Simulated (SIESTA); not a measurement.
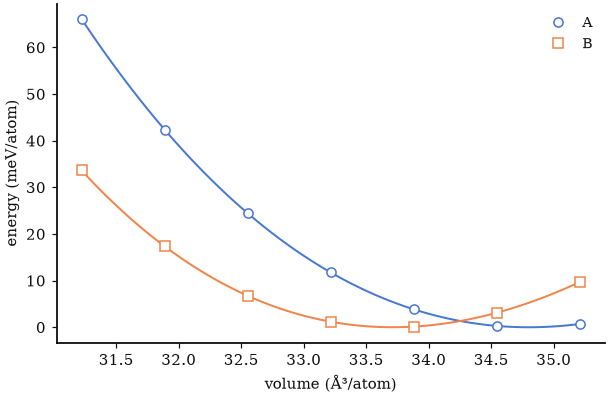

The figure compares two calculations of the energy against volume, each curve from its own zero. The first is for HgTe, space group F-43m (No. 216).

The cell holds 2 atoms.

Calculation (SIESTA 5.4.2): DFT in numerical atomic orbitals with pseudopotentials, no spin polarisation; energies at scaled volumes of the given cell, shape and fractions fixed, counted from the fit's minimum, third-order Birch-Murnaghan fit. Level: PBEsol.

| setting | value |
| --- | --- |
| k mesh | 7×7×7 |
| occupations | Fermi–Dirac |
| smearing width | 0.05 eV |
| potentials | PseudoDojo 0.4 standard, converted to PSML, two zetas on semicore shells |
| program settings | basis DZP, mesh cutoff 800 Ry |

In the second, the level changes from PBEsol to LDA.

Which of A and B is the second calculation, and what did the change do?

Answer. B. The equilibrium volume falls from 34.80 to 33.71 Å³/atom (−3.1 %) and the bulk modulus rises from 48.4 to 50.7 GPa (+4.8 %).

For both, limits of the calculation: mulliken charges mean little with such far-reaching orbitals; short basis over semicore shells; spin-orbit coupling left out, heavy elements; valence orbitals made in semicore potential.

V0 and the bulk modulus come from third-order Birch–Murnaghan fits.

Wall time of the runs with 2 atoms in the input: LDA single point (7 runs), 20 to 24 s each; PBEsol single point (7 runs), 24 to 30 s each; LDA equation of state, 2.4 min; PBEsol equation of state, 3.1 min. They ran on one thread of Arm Neoverse V1 or Intel Xeon 6975P-C (Granite Rapids). This isn't a like-for-like benchmark. The hosts were shared with other jobs.
